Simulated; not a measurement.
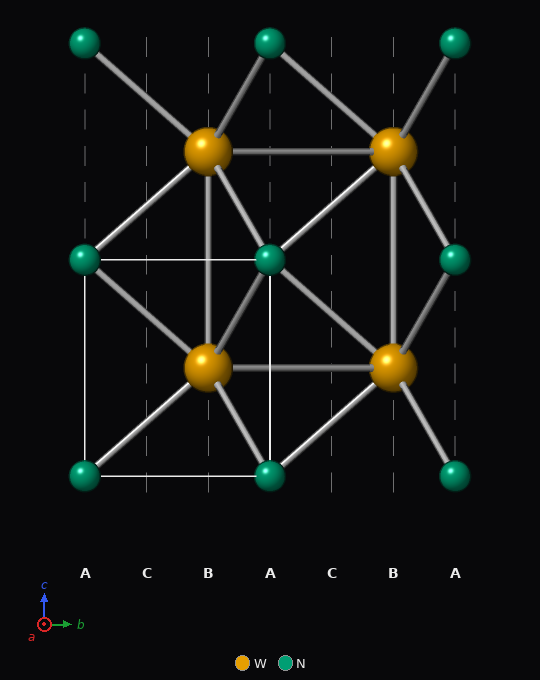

The picture looks along a close-packed row of the hexagonal mesh; c points upwards. The dashed lines mark the three columns A (0, 0), B (1/3, 2/3) and C (2/3, 1/3). The sequence starts with the first layer at or above the cell's origin.

WN. Coordinates: the geometry relaxed with DFT r2SCAN, scalar-relativistic, plane waves, PAW.

**Give the sequence of layers in one repeat, with element and column.**

N(A) – W(B) (two layers in 2.89 Å).

Run time: the r2SCAN cell relaxation behind this (2 atoms in its input) took 50 s (wall time) on 2 threads of Arm Neoverse V2, with a peak memory of 0.49 GiB. The host was shared with other jobs. The program was a development build.
